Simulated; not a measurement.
## Run report: InSe, band-structure calculation

- system: InSe (C2/m, 4 atoms in the cell)
- method: DFT, PBE, all-electron LAPW, scalar-relativistic, no spin polarisation

The structure derives from an entry of the Crystallography Open Database. Figures and captions count atoms from 1; the log counts them from 0 in places.

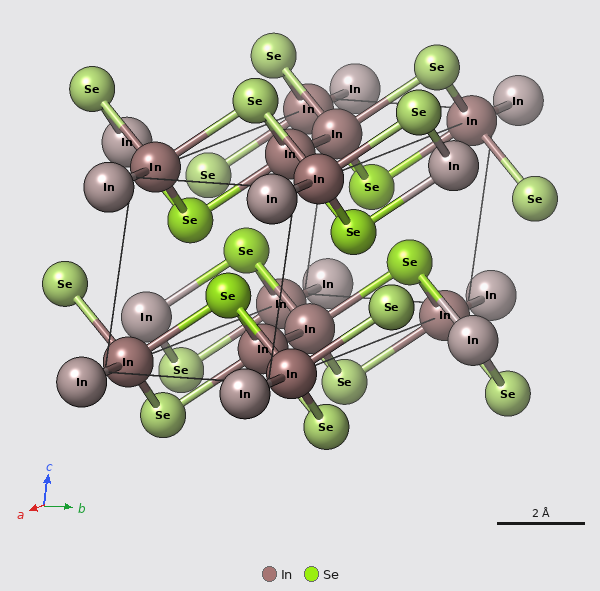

**Figure 1.** The structure (ball-and-stick view of the cell 2 times as large as that of the calculation, set on its symmetry axes, seen slightly off an axis; neighbours outside the cell are drawn fainter).

## Results in brief

- outcome: converged
- space group (tolerance 0.01 Å): C2/m (12)
- electrons in bands: 90
- free energy: −452345.0452 eV
- Fermi energy: 10.849 eV
- gap on the k-point mesh: 1.02 eV
- pressure: 2.94 GPa
- largest force (length of the vector): 0.776 eV/Å
- hardware: 1 thread of an x86-64 CPU, shared host
- wall time: 4.1 min
- peak memory: 1.3 GiB

## Input
```yaml
crystal:
  lattice:
    - [5.8679026766, -2.055, 0.0]
    - [5.8679026766, 2.055, 0.0]
    - [-1.5994156962, 0.0, 4.3236564064]
  atoms:
    - { symbol: In, position: [0.884, 0.884, 0.005] }
    - { symbol: In, position: [0.116, 0.116, 0.995] }
    - { symbol: Se, position: [0.66, 0.66, 0.642] }
    - { symbol: Se, position: [0.34, 0.34, 0.358] }
kpoints:
  mp_grid: { grid: [8, 8, 7] }
  band_path:
    path:
      - [0.0, 0.0, 0.0]
      - [-0.2848576481, 0.2848576481, 0.0]
      - [-0.7151423519, -0.2848576481, 0.0]
      - [-0.5, -0.5, 0.0]
      - [0.0, 0.0, 0.0]
      - [-0.5, -0.5, 0.5]
      - [-0.7459295213, -0.2540704787, 0.5]
      - [-0.2540704787, 0.2540704787, 0.5]
      - [0.0, 0.0, 0.5]
    npoints: 8
scf:
  occupations: { method: fermi_dirac, width: 0.02 }
hamiltonian:
  xc: pbe
  pseudopotentials: { kind: all_electron, lapw: { basis_error: 0.001 } }
output:
  forces: true
  stress: true
  eigenvalues: true
  populations: true
  dos: { projected: true, de: 0.2, e_range: [-14, 8] }
```

## Output
```
In: projections on atomic orbitals take those of the free atom 1s2 2s2 2p6 3s2 3p6 3d10 4s2 4p6 4d10 5s2 5p1, of charge +0.00 (hamiltonian.pseudopotentials.projection_atoms)
Se: projections on atomic orbitals take those of the free atom 1s2 2s2 2p6 3s2 3p6 3d10 4s2 4p4, of charge +0.00 (hamiltonian.pseudopotentials.projection_atoms)
LAPW: plane waves up to 8.688 Å⁻¹, error target 1.0e-3 eV per atom; small_component_spin mean_spin; Se in spheres of 1.241 Å, 24 of its electrons in bands, Dirac shells []; In in spheres of 1.339 Å, 21 of its electrons in bands, Dirac shells [] (how accurate: hamiltonian.pseudopotentials.lapw.basis_error, Limitations)
Engine: dft, x86_64-unknown-linux-gnu
Pseudopotentials: kind: all_electron
Pseudopotential: In, LAPW, valence charge 21, lapw/all_electron/scalar/gaussian/In, Koelling and Harmon's equation, gaussian nucleus
Pseudopotential: Se, LAPW, valence charge 24, lapw/all_electron/scalar/gaussian/Se, Koelling and Harmon's equation, gaussian nucleus
Functional definition: PBE
  parameter kappa = 0.804
  parameter beta = 0.06672455060314922
  exchange = pbe_x(kappa = kappa, mu = beta*pi^2/3)
  correlation = pbe_c(beta = beta)
Crystal: 4 atoms, lattice volume = 104.274 Å³
Basis set: ecut = 287.5500381900866 eV, 1163 PW (Γ), FFT grids on a1−a2, a2, a3, exchange–correlation at level 2
Bands: 54, of which v1, the nominal top of the filled ones, is band 45 counted from 1 (44 counted from 0)
Symmetry: 4 space group operations
Space group: C2/m (ITA 12), of the structure as read, at distance tolerance 4.7e-5 Å
k-points: 129 of 448
Non-local potential: In, projectors of the file, none
Non-local potential: Se, projectors of the file, none
Initial density: superposition of atomic densities (chi_scale 0.1, normalization cell, long waves kept (reshape's long-wave potential 0.04 eV rms))
Initial wavefunctions: plane waves of lowest kinetic energy (no species holds an atomic orbital)
Functional: x = pbe(κ = 0.804, μ = 0.2195149727645171), c = pbe(β = 0.06672455060314922)
iter 1 solved again at ethr=1.75e-3 eV; its pass at ethr=1.00e-1 eV (dr2=1.58e0 eV) is discarded
SCF iter   1: F=—  HF=-452345.533307 eV  |F-HF|=—  |Δ(HF+E_count)|=         —  Δρ=2.77e-2  dr2=1.58e0  ethr=1.75e-3  ⟨swp⟩=2.0  Hψ=43937  notcnv=0
preconditioner: auto → Resta (q_TF=auto, 2.662 Å⁻¹)  ε∞=3.2  [insulator: Δε(μ)=1.261 eV  Ē_g=14.965 eV  σ=0.020 eV  W_gap=1.00  n_scr=32 (ndim 8)  ℏωp=22.4 eV  f_vac=0.045  D(μ)=0.00/eV (n_scr^D=0)  ε∞_Penn≈3.2]
SCF iter   2: F=—  HF=-452345.077968 eV  |F-HF|=—  |Δ(HF+E_count)|=   4.55e-1  Δρ=1.29e-2  dr2=2.58e-1  ethr=1.75e-3  ⟨swp⟩=2.3  Hψ=21307  notcnv=0
SCF iter   3: F=—  HF=-452345.044431 eV  |F-HF|=—  |Δ(HF+E_count)|=   3.35e-2  Δρ=6.04e-3  dr2=5.39e-2  ethr=2.87e-4  ⟨swp⟩=2.0  Hψ=21277  notcnv=0
iter 4 solved again at ethr=2.72e-6 eV; its pass at ethr=5.99e-5 eV (dr2=2.45e-3 eV) is discarded
SCF iter   4: F=—  HF=-452345.045626 eV  |F-HF|=—  |Δ(HF+E_count)|=         —  Δρ=1.43e-3  dr2=2.45e-3  ethr=2.72e-6  ⟨swp⟩=2.0  Hψ=35476  notcnv=0
the basis was enlarged: its passes take 354.5 KiB over the memory plan, 1 of 1 planned eigensolver slots
SCF iter   5: F=—  HF=-452345.044998 eV  |F-HF|=—  |Δ(HF+E_count)|=   6.28e-4  Δρ=3.64e-4  dr2=1.57e-4  ethr=2.72e-6  ⟨swp⟩=3.0  Hψ=21247  notcnv=0
SCF iter   6: F=—  HF=-452345.045217 eV  |F-HF|=—  |Δ(HF+E_count)|=   2.19e-4  Δρ=9.32e-5  dr2=1.13e-5  ethr=1.74e-7  ⟨swp⟩=3.0  Hψ=21172  notcnv=0
SCF iter   7: F=—  HF=-452345.045234 eV  |F-HF|=—  |Δ(HF+E_count)|=   1.67e-5  Δρ=4.30e-5  dr2=2.98e-6  ethr=1.25e-8  ⟨swp⟩=3.0  Hψ=21048  notcnv=0
SCF iter   8: F=—  HF=-452345.045236 eV  |F-HF|=—  |Δ(HF+E_count)|=   2.18e-6  Δρ=1.35e-5  dr2=2.94e-7  ethr=3.32e-9  ⟨swp⟩=3.0  Hψ=21157  notcnv=0
SCF iter   9: F=-452345.045236 eV  HF=-452345.045236 eV  |F-HF|=9.84e-9  |Δ(HF+E_count)|=   2.88e-7  Δρ=5.17e-6  dr2=3.83e-8  ethr=3.27e-10  ⟨swp⟩=3.0  Hψ=21091  notcnv=0
SCF 1 converged in 9 iterations: F = -452345.045236 eV  dr2 = 3.83e-8
```

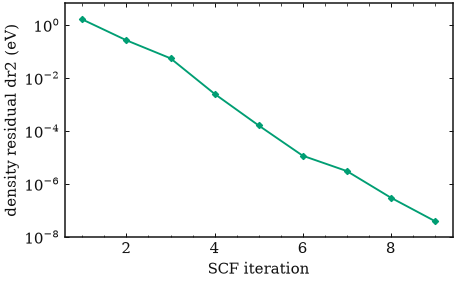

**Figure 2.** Convergence of the self-consistent field: density residual dr2 against the SCF iteration. The residual falls at every step.

```
NSCF: frozen V_eff on 65 k-points
SCF converged after 9 iterations
Free energy (F): -452345.045236 eV
Harris-Foulkes:  -452345.045236 eV  (|F-HF|=9.84e-9)
Internal energy: -452345.045236 eV  (E = F + TS)
E sigma→0 (E₀):  -452345.045236 eV
Fermi energy:    10.849274 eV
--- Per-component energies (eV) ---
  E_band       = -4320.585765
  E_kinetic    = 471365.708205
  E_xc         = -13498.687684
  E_electrostatic = -910212.065757  (all electrons and nuclei)
  E_smearing   = -0.000000  (= −TS)
  E_closure    = 0.000000  (closes the sum)
  E_atoms      = -452331.196338  (free atoms, spherical and without spin; not in F)
  Σ components = -452345.045236   (vs F -452345.045236, Δ=0.00e0)
  Basis errors (estimates in eV, not in F): energy 4.7e-4 per atom: plane waves 4.3e-4 (2.4e-4 summed), levels above the bands 4.4e-173, relativity 7.3e-8, radial functions 4.4e-5, core shells 4.9e-7; eigenvalues (radial functions only) 7.3e-7; not estimated: angular momenta, meshes, grids; target (lapw.basis_error) 1.0e-3; muffin-tin radii Se 1.241 Å, In 1.339 Å
--- Forces (eV/Å), atoms counted from 1 ---
  atom   1  In    -0.12529333    -0.00000000     0.52362013
  atom   2  In     0.12529333     0.00000000    -0.52362013
  atom   3  Se    -0.76069115     0.00000000    -0.15212320
  atom   4  Se     0.76069115    -0.00000000     0.15212320
  max |Σ_I F_I| component: 0.00e0 eV/Å
--- Stress (GPa, compression-positive) ---
        5.341651      -0.000000       2.317818
       -0.000000       1.317665      -0.000000
        2.317818      -0.000000       2.159885
  P = ⅓ Tr σ = 2.9397 GPa (29.397 kbar)
--- Band table (eV; the first three rows and the last of 129) ---
  k-point 0: bands = ["-197.0340", "-197.0340", "-136.5270", "-136.5270", "-136.4913", "-136.4913", "-136.4840", "-136.4840", "-104.7920", "-104.7899", "-63.2950", "-63.2928", "-63.2924", "-63.2915", "-63.2593", "-63.2301", "-36.7374", "-36.7370", "-36.7275", "-36.7269", "-36.7232", "-36.7228", "-36.6963", "-36.6957", "-36.6940", "-36.6937", "-4.2888", "-4.2530", "-3.9509", "-3.9281", "-3.8863", "-3.8819", "-3.8598", "-3.7829", "-3.7694", "-3.6187", "-3.0305", "-1.0371", "5.7626", "6.3547", "6.4390", "7.6448", "8.1455", "8.6609", "9.2866", "13.2073", "13.9422", "14.8155", "15.0590", "15.7455", "15.8200", "17.4642", "19.1013", "20.3012"]
  k-point 1: bands = ["-197.0340", "-197.0340", "-136.5270", "-136.5270", "-136.4913", "-136.4913", "-136.4840", "-136.4840", "-104.7920", "-104.7899", "-63.2950", "-63.2928", "-63.2924", "-63.2915", "-63.2593", "-63.2301", "-36.7374", "-36.7370", "-36.7275", "-36.7269", "-36.7232", "-36.7228", "-36.6963", "-36.6957", "-36.6940", "-36.6937", "-4.2918", "-4.2538", "-3.9515", "-3.9231", "-3.8864", "-3.8845", "-3.8608", "-3.7780", "-3.7690", "-3.6186", "-2.9344", "-1.1330", "5.2949", "6.1300", "6.5678", "8.0275", "8.2290", "9.2171", "9.3325", "12.9563", "13.1873", "14.6395", "14.8905", "15.8673", "16.7976", "17.4940", "18.4840", "19.6368"]
  k-point 2: bands = ["-197.0340", "-197.0340", "-136.5270", "-136.5270", "-136.4913", "-136.4913", "-136.4840", "-136.4840", "-104.7920", "-104.7899", "-63.2950", "-63.2928", "-63.2924", "-63.2915", "-63.2593", "-63.2301", "-36.7374", "-36.7369", "-36.7274", "-36.7269", "-36.7231", "-36.7228", "-36.6962", "-36.6958", "-36.6939", "-36.6937", "-4.2967", "-4.2561", "-3.9531", "-3.9142", "-3.8897", "-3.8850", "-3.8635", "-3.7690", "-3.7682", "-3.6177", "-2.6629", "-1.4034", "4.6163", "5.6011", "7.1388", "8.4630", "8.7871", "9.3863", "9.9266", "12.1788", "12.3984", "14.0474", "15.1067", "16.5721", "16.8010", "17.0448", "18.1477", "19.5913"]
  k-point 128: bands = ["-197.0340", "-197.0340", "-136.5270", "-136.5270", "-136.4913", "-136.4913", "-136.4840", "-136.4840", "-104.7920", "-104.7899", "-63.2952", "-63.2927", "-63.2924", "-63.2915", "-63.2589", "-63.2305", "-36.7377", "-36.7367", "-36.7276", "-36.7268", "-36.7232", "-36.7227", "-36.6961", "-36.6959", "-36.6939", "-36.6937", "-4.3428", "-4.0550", "-4.0416", "-4.0325", "-3.9157", "-3.8705", "-3.8439", "-3.8383", "-3.6735", "-3.6057", "-2.3851", "-1.5826", "3.9517", "5.1264", "8.0047", "8.7361", "9.0669", "9.2491", "9.9048", "12.7597", "13.3501", "13.8150", "14.3455", "15.4637", "16.2518", "17.6615", "17.9712", "19.1969"]
--- Löwdin populations: 4 sites ---
  site symbol       q [e]
     0     In     48.7806
     1     In     48.7806
     2     Se     34.1726
     3     Se     34.1726
  spilling = 0.000564 (of n_electrons = 166.000000)
```

## File dos.tsv
```
# E-E_F[eV]	g_bin_mean(E)[states/eV]	N(E)
# format = dft-dos/2
# fermi_ev = 10.849274
# fermi_mp_grid = 8 8 7
# fermi_mp_shift = 0 0 0
# g_bin_mean(E): the states in a bin one row spacing wide, centred on E, divided by that spacing. States that the method places at a single energy (under output.dos.method: tetrahedron, those of a tetrahedron whose four corners have one energy) are counted whole in the row whose bin holds that energy (on the edge of two bins, in the lower row). The sum of g_bin_mean over a run of rows, times the row spacing, is the number of states from half a spacing under the first of them to half a spacing over the last (a plain sum, not the trapezoid rule).
-14.000000	0.000000e0	7.200000e1
-13.800000	3.578911e-1	7.201064e1
-13.600000	1.133171e0	7.216908e1
-13.400000	1.420013e0	7.243384e1
-13.200000	1.790247e0	7.275048e1
-13.000000	1.761186e0	7.312677e1
-12.800000	1.827019e0	7.346746e1
-12.600000	1.977291e0	7.384310e1
-12.400000	4.350376e0	7.433973e1
-12.200000	4.190461e0	7.548183e1
-12.000000	1.190740e0	7.592183e1
-11.800000	1.604913e-3	7.600000e1
-11.600000	0.000000e0	7.600000e1
-11.400000	0.000000e0	7.600000e1
-11.200000	0.000000e0	7.600000e1
-11.000000	0.000000e0	7.600000e1
-10.800000	0.000000e0	7.600000e1
-10.600000	0.000000e0	7.600000e1
-10.400000	0.000000e0	7.600000e1
-10.200000	0.000000e0	7.600000e1
-10.000000	0.000000e0	7.600000e1
-9.800000	0.000000e0	7.600000e1
-9.600000	0.000000e0	7.600000e1
-9.400000	0.000000e0	7.600000e1
-9.200000	0.000000e0	7.600000e1
-9.000000	0.000000e0	7.600000e1
-8.800000	0.000000e0	7.600000e1
-8.600000	0.000000e0	7.600000e1
-8.400000	0.000000e0	7.600000e1
-8.200000	0.000000e0	7.600000e1
-8.000000	0.000000e0	7.600000e1
-7.800000	0.000000e0	7.600000e1
-7.600000	0.000000e0	7.600000e1
-7.400000	0.000000e0	7.600000e1
-7.200000	0.000000e0	7.600000e1
-7.000000	3.725449e-1	7.601087e1
-6.800000	1.760042e0	7.621484e1
-6.600000	2.203973e0	7.665749e1
-6.400000	1.987450e0	7.706838e1
-6.200000	1.965850e0	7.747006e1
-6.000000	1.007959e0	7.778942e1
-5.800000	3.829325e-1	7.789678e1
-5.600000	1.267089e0	7.799258e1
-5.400000	3.314034e0	7.853198e1
-5.200000	2.611156e0	7.914079e1
-5.000000	1.145709e0	7.950163e1
-4.800000	9.044971e-1	7.969243e1
-4.600000	1.117496e0	7.988601e1
-4.400000	1.625339e0	8.017255e1
-4.200000	1.415681e0	8.046936e1
-4.000000	1.829034e0	8.080243e1
-3.800000	2.048632e0	8.117452e1
-3.600000	2.265274e0	8.161993e1
-3.400000	2.192959e0	8.206810e1
-3.200000	2.069507e0	8.249434e1
-3.000000	2.488128e0	8.293452e1
-2.800000	2.698329e0	8.345613e1
-2.600000	3.193875e0	8.404398e1
-2.400000	3.292793e0	8.470180e1
-2.200000	3.177357e0	8.535067e1
-2.000000	3.429162e0	8.597433e1
-1.800000	4.921739e0	8.684754e1
-1.600000	4.225042e0	8.775240e1
-1.400000	4.008567e0	8.862462e1
-1.200000	2.678036e0	8.929322e1
-1.000000	1.588296e0	8.968736e1
-0.800000	7.443267e-1	8.994300e1
-0.600000	6.719153e-2	8.999813e1
-0.400000	0.000000e0	9.000000e1
-0.200000	0.000000e0	9.000000e1
0.000000	0.000000e0	9.000000e1
0.200000	0.000000e0	9.000000e1
0.400000	0.000000e0	9.000000e1
0.600000	3.141882e-2	9.000073e1
0.800000	4.177626e-1	9.002423e1
1.000000	1.243207e0	9.018239e1
1.200000	2.470977e0	9.057712e1
1.400000	2.348656e0	9.107162e1
1.600000	2.163812e0	9.153031e1
1.800000	2.012439e0	9.194332e1
2.000000	1.686870e0	9.231529e1
2.200000	1.436849e0	9.262680e1
2.400000	1.334055e0	9.288953e1
2.600000	2.173662e0	9.321763e1
2.800000	2.784754e0	9.374181e1
3.000000	3.195852e0	9.431999e1
3.200000	3.885762e0	9.503479e1
3.400000	2.557264e0	9.572904e1
3.600000	1.344688e0	9.607779e1
3.800000	1.840040e0	9.639591e1
4.000000	2.028049e0	9.678481e1
4.200000	2.150939e0	9.719852e1
4.400000	2.146952e0	9.764508e1
4.600000	1.938549e0	9.804756e1
4.800000	1.977628e0	9.842804e1
5.000000	2.728243e0	9.888338e1
5.200000	3.496736e0	9.952725e1
5.400000	2.552298e0	1.001496e2
5.600000	2.554019e0	1.006344e2
5.800000	2.980984e0	1.012012e2
6.000000	2.482000e0	1.017586e2
6.200000	2.097209e0	1.022050e2
6.400000	2.289755e0	1.026284e2
6.600000	2.690025e0	1.031382e2
6.800000	2.239491e0	1.036498e2
7.000000	1.795330e0	1.040403e2
7.200000	1.541702e0	1.043736e2
7.400000	1.673781e0	1.046778e2
7.600000	2.360393e0	1.050740e2
7.800000	2.689653e0	1.056089e2
8.000000	2.095047e0	1.060894e2
```

## File populations.tsv
```
# site	symbol	l	j	q
# orbitals = lowdin
# n_electrons = 166.000000
# spilling = 0.000564
# projection_atom_In: 1s2 2s2 2p6 3s2 3p6 3d10 4s2 4p6 4d10 5s2 5p1
# projection_atom_Se: 1s2 2s2 2p6 3s2 3p6 3d10 4s2 4p4
0	In	0_1S	-	1.999999
0	In	0_2S	-	1.999935
0	In	0_3S	-	1.999010
0	In	0_4S	-	1.986227
0	In	0_5S	-	1.152037
0	In	1_2P	-	6.000000
0	In	1_3P	-	5.999955
0	In	1_4P	-	5.994414
0	In	1_5P	-	1.661691
0	In	2_3D	-	9.999999
0	In	2_4D	-	9.987344
1	In	0_1S	-	1.999999
1	In	0_2S	-	1.999935
1	In	0_3S	-	1.999010
1	In	0_4S	-	1.986227
1	In	0_5S	-	1.152037
1	In	1_2P	-	6.000000
1	In	1_3P	-	5.999955
1	In	1_4P	-	5.994414
1	In	1_5P	-	1.661691
1	In	2_3D	-	9.999999
1	In	2_4D	-	9.987344
2	Se	0_1S	-	1.999992
2	Se	0_2S	-	1.999623
2	Se	0_3S	-	1.992196
2	Se	0_4S	-	1.752326
2	Se	1_2P	-	5.999996
2	Se	1_3P	-	5.998723
2	Se	1_4P	-	4.430301
2	Se	2_3D	-	9.999426
3	Se	0_1S	-	1.999992
3	Se	0_2S	-	1.999623
3	Se	0_3S	-	1.992196
3	Se	0_4S	-	1.752326
3	Se	1_2P	-	5.999996
3	Se	1_3P	-	5.998723
3	Se	1_4P	-	4.430301
3	Se	2_3D	-	9.999426
```

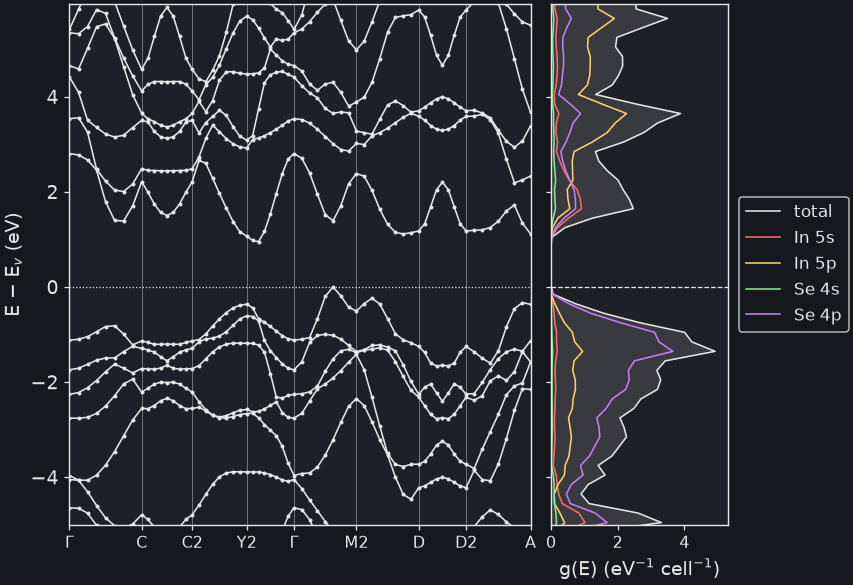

**Figure 3.** Band structure along Γ–C–C2–Y2–Γ–M2–D–D2–A and density of states (projected on atomic shells), with energies from the valence-band top. There is a gap of 0.95 eV on this path, indirect, from between Γ and M2 to between Y2 and Γ.

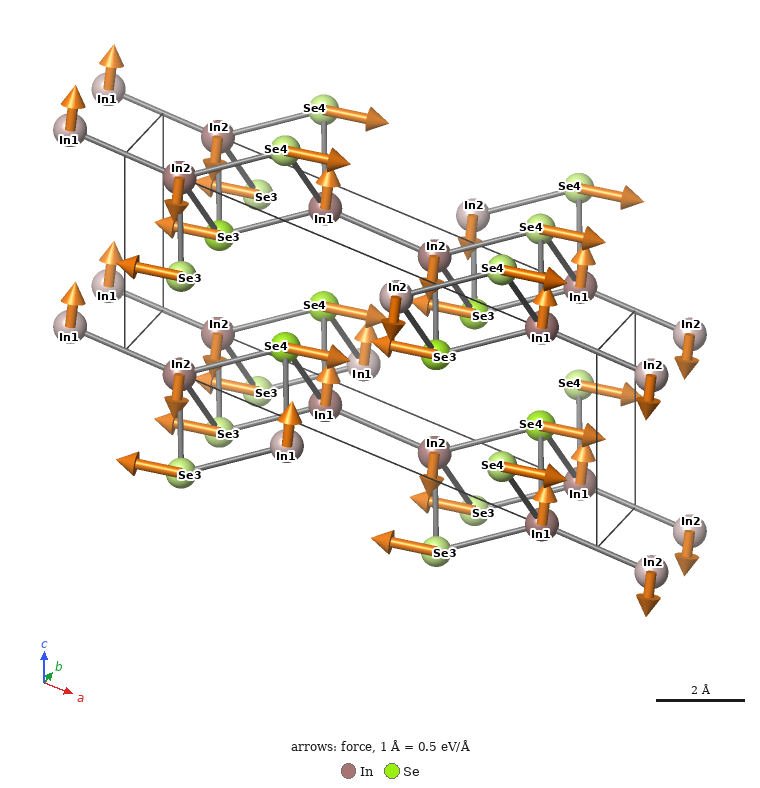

**Figure 4.** Forces on the atoms as orange arrows (ball-and-stick view of the cell 2 times as large as that of the calculation, set on its symmetry axes, seen slightly off an axis; neighbours outside the cell are drawn fainter; atoms are numbered from 1 in the order of the input). The largest act on Se3, Se4 (0.78 eV/Å); In1, In2 (0.54 eV/Å). The geometry is not a stationary point of this energy.
